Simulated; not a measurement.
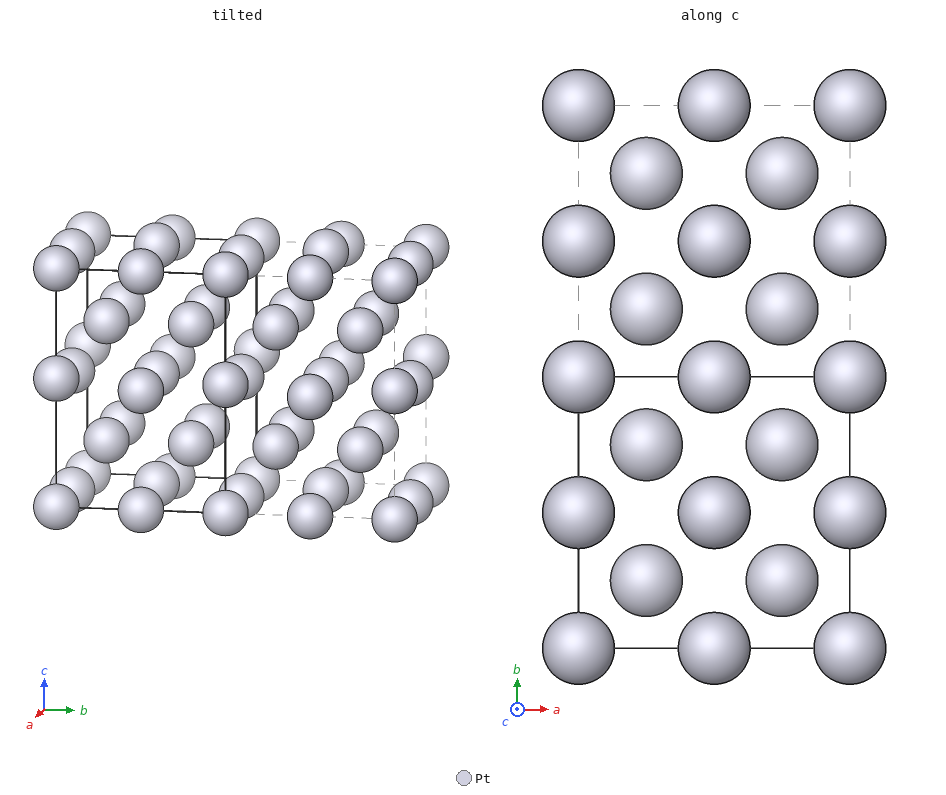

A spheres-only rendering, viewed slightly off an axis and along the c axis. The drawing covers 1×2×1 cells, and the solid lines enclose one conventional unit cell.

- The element is platinum.
- Its lattice is body-centred tetragonal, its space group I4mm (No. 107).
- The cell holds 16 atoms.

The model was built from a measured structure from the Crystallography Open Database. The cell was then strained or its atoms displaced on purpose. It went into a calculation with the program.

At this level of theory the run's own cell isn't at rest (force components up to 3.6 eV/Å), so its distances can differ from those at equilibrium, the more so the softer the solid.

Cost: the PBE single point behind this (8 atoms in its input) needed 2.9 min of wall time on one thread of Arm Neoverse V2, with a peak memory of 1.7 GiB. The host was shared with other jobs. The program was a development build.
